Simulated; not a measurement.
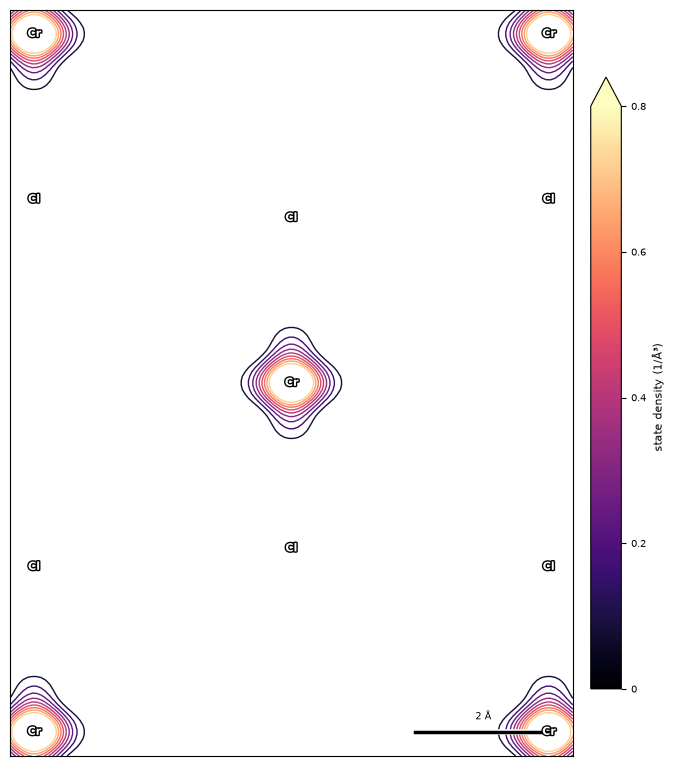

Figure. Li2CrCl4. Density of the Kohn–Sham states from −0.6 to 0.0 eV about the valence-band maximum (the top of the valence band), scaled to one electron a cell: a map on the (001) plane of the conventional cell.

Space group C2/m; spin-polarised. Net moment 4.0 μB in the 7-atom cell of the calculation; other magnetic orders weren't tried. The cell comes from a database of computed structures, not from a measurement.

Theory: DFT PBE, scalar-relativistic, plane waves, PAW.

In a PAW calculation such maps are meaningful between the atoms, not at the nuclei.

> Describe these states.

Löwdin projections on the PAW files' atomic orbitals give Cr 3d (75 %) and Cl 3p (20 %).
- In space (atomic cells sized by Bader volumes) the density divides as Cr about 75 %, Cl about 25 % and Li little.
- It nearly vanishes midway along the shortest Cl–Li contact.
- Its net spin polarisation is +100 % (up less down).
- Little of the density lies between the atoms' surroundings.

Cost of the run: 33 s on 2 threads of Arm Neoverse N1, with other jobs on the host, peak memory 0.68 GiB.
